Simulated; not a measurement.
La₃Si₂. A set of calculations on one system.

Space group P4/mbm. The cell comes from a database of computed structures, not from a measurement.

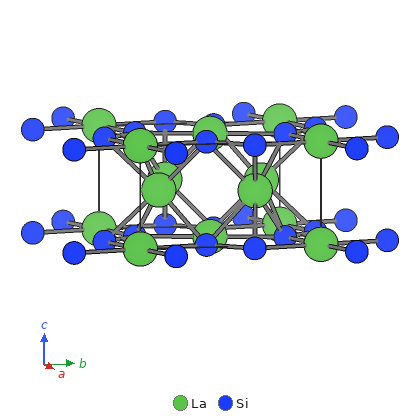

The conventional cell.

Input

```
crystal:
  lattice:
    - [7.95603333, 0.0, 0.0]
    - [0.0, 7.95603333, 0.0]
    - [0.0, 0.0, 4.45903412]
  atoms:
    - { symbol: La, position: [0.17594739, 0.32405261, 0.5] }
    - { symbol: La, position: [0.32405261, 0.82405261, 0.5] }
    - { symbol: La, position: [0.82405261, 0.67594739, 0.5] }
    - { symbol: La, position: [0.67594739, 0.17594739, 0.5] }
    - { symbol: La, position: [0.0, 0.0, 0.0] }
    - { symbol: La, position: [0.5, 0.5, 0.0] }
    - { symbol: Si, position: [0.10904643, 0.60904643, 0.0] }
    - { symbol: Si, position: [0.39095357, 0.10904643, 0.0] }
    - { symbol: Si, position: [0.60904643, 0.89095357, 0.0] }
    - { symbol: Si, position: [0.89095357, 0.39095357, 0.0] }
basis:
  ecutwfc: 420
  fft_grid_basis: typed
kpoints:
  mp_grid: { grid: [4, 4, 8] }
hamiltonian:
  xc: pbe
  pseudopotentials: { kind: paw }
scf:
  occupations: { method: gaussian, width: 0.05 }
output:
  forces: true
  stress: true
  eigenvalues: true
  bader: true
  write_density: true
  volumetric_format: npy
  elf: true
```

Command:

```sh
dft run input.yaml --threads 2 --pin off --max-ram 4096MiB --backend cpu --events-out ev --progress --plain --runs-dir out
```

The picture shows the conventional cell (a = 7.96 Å, b = 7.96 Å, c = 4.46 Å, α = 90.00°, β = 90.00°, γ = 90.00°).

Level of theory: DFT PBE, scalar-relativistic, plane waves, PAW.

Core electrons are frozen (PAW), so the maps are meaningful between the atoms, not at the nuclei.

### 1. Bonding charge

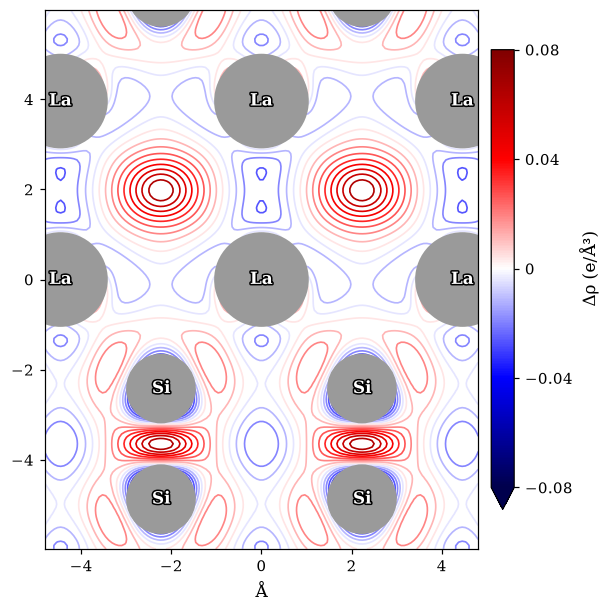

Density of the crystal less the sum of free-atom densities: a map on the (11̄0) plane of the conventional cell, with grey discs over the atomic cores. Cores are masked to 1.0 Å (La) and 0.8 Å (Si).

Q: Where does charge go when the atoms form this crystal?

A: Si–Si (2.45 Å): Δρ is +0.07 e/Å³ at the midpoint. La–Si (3.22 Å): Δρ is +0.014 e/Å³ at the midpoint, so little or no bond charge builds up halfway. Over the whole cell, outside the masked cores, the largest gain, 0.07 e/Å³, lies 1.2 Å from a silicon nucleus, and the largest loss lies at the edge of the masked core of Si. In all about 0.17 e an atom is rearranged against the free atoms. Bader charges: La +0.75 to +1.04 and Si −1.42 e. Among metals such charges hang on how the charge between the atoms is shared out.

### 2. States by energy

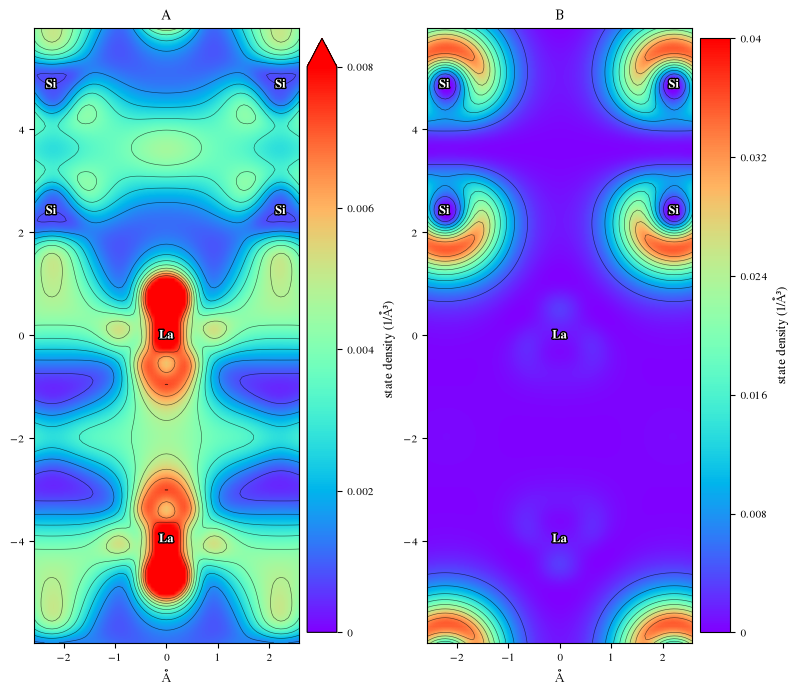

La₃Si₂: densities of the states in two energy windows, on the (110) plane of the conventional cell.

Q: The windows, about the Fermi level, are −6.0 to −5.3 eV and −0.25 to +0.25 eV. Which panel shows which?

A: Panel A: −0.25 to +0.25 eV, the states at the Fermi level, mainly La 5d (75 %) and Si 3p (10 %).
Panel B: −6.0 to −5.3 eV, a separate group of bands, mainly Si 3s (60 %), La 5d (20 %) and Si 3p (10 %).
The characters are Löwdin shares on a minimal set of atomic orbitals. At the bottom of an sp band the diffuse p orbitals of such a set take a share of s-like charge between the atoms, so the p share there is overstated.

### 3. Moving an atom

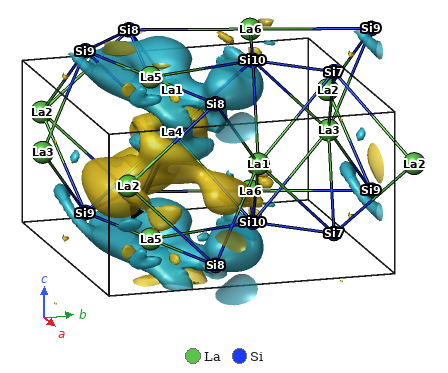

La4 was moved by 0.05 Å roughly along [0 −1 −2] in the axes of the cell drawn (arrow, not to scale). Change of the density less the rigid motion of the neutral atom's own density: yellow surfaces at +0.0008 and cyan ones at −0.0008 e/Å³, in the cell of the calculation (origin moved) seen slightly off an axis.

Q: Describe the electronic response.

A: About 0.05 e is rearranged in the cell. Outside the cores the largest gain, 0.004 e/Å³, lies 0.9 Å from a silicon nucleus, and the largest loss lies at the edge of the masked core of La.

Q: What restoring force does the calculation give for this move?

A: The force on it changes by 0.23 eV/Å along the move, against it: a stiffness of about 4.5 eV/Å² for this sublattice shift.

### 4. Change of volume

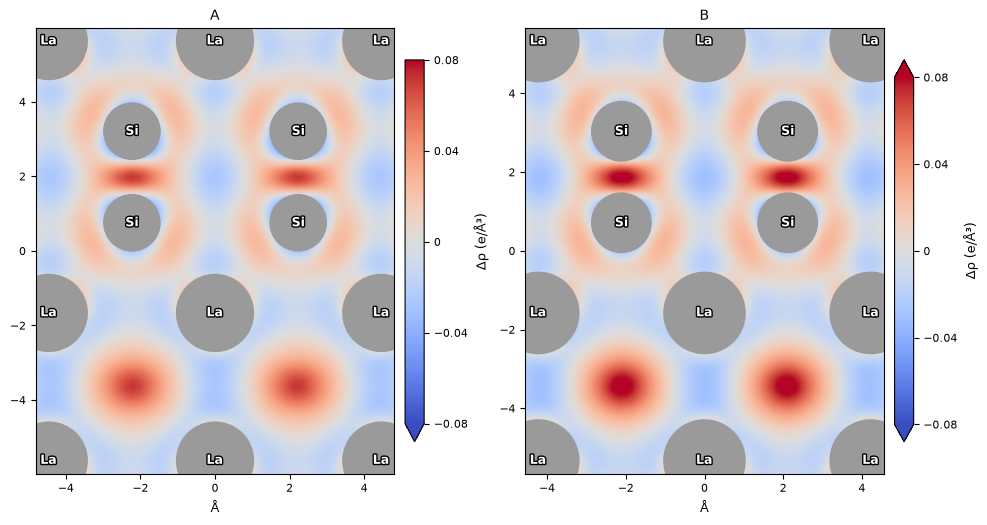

La₃Si₂: deformation density on the (11̄0) plane of the conventional cell at two volumes, with the same fractional coordinates and one colour scale. Grey discs cover the cores.

Q: How do the two volumes compare, and how does the bonding charge respond?

A: A is the larger cell: B has 85 % of the volume of A.
- From A to B, Si–Si goes from 2.45 to 2.32 Å, and Δρ at its midpoint from +0.07 to +0.09 e/Å³.
- From A to B, La–Si goes from 3.22 to 3.05 Å, and Δρ at its midpoint from +0.014 to +0.016 e/Å³.
- The pressure is −1 GPa in A and 12 GPa in B.
- The rearranged charge is 0.17 e an atom in A and 0.16 e in B.
- The scaled cell isn't relaxed: forces reach 0.3 eV/Å.

### 5. Taking out a sublattice

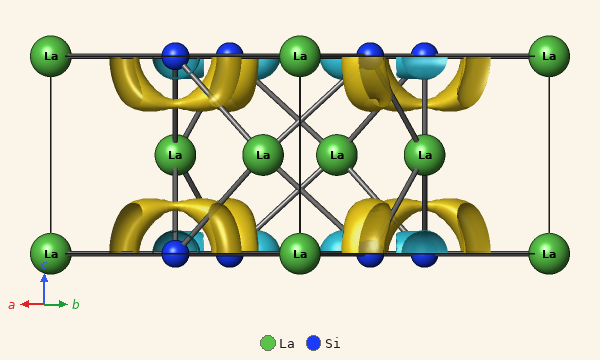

Density of the crystal less the densities of its La sublattice and of the rest (Si), each computed alone with the atoms in place (the rest with spin, the La sublattice without): yellow surfaces at +0.04 and cyan ones at −0.04 e/Å³, in the conventional cell seen along [110] (the regions close to the nuclei are left out). Cores are masked to 1.0 Å (La) and 0.8 Å (Si).

Q: How does charge move when the La sublattice is put in?

A: Over the whole cell, outside the masked cores, the largest gain, 0.06 e/Å³, lies 1.1 Å from a silicon nucleus, and the largest loss lies at the edge of the masked core of Si.
- About 0.4 e is rearranged for each La atom.
- By Bader's partition La carries +0.94 e, so it gives electrons to the rest. Among metals such charges hang on how the charge between the atoms is shared out.

Q: How much energy binds the La sublattice to the rest, with both frozen?

A: E(crystal) − E(La sublattice) − E(rest) is −3.3 eV for each La atom (negative: bound). The references are the frozen sublattices, not the elements, so this isn't a formation energy. A moment in a sublattice run without spin would make it less negative.

### 6. Putting it together

The two pressures give a mean stiffness −ΔP/Δln V of about 76 GPa over this range, with the atoms held at their fractional positions.

Run times: 6 timed runs behind this (inputs of 4 to 10 atoms) took 22 to 81 s of wall time each (median 37 s), on 2 threads of Arm Neoverse V2. The hosts were shared, so the times are rough. The program was a development build.
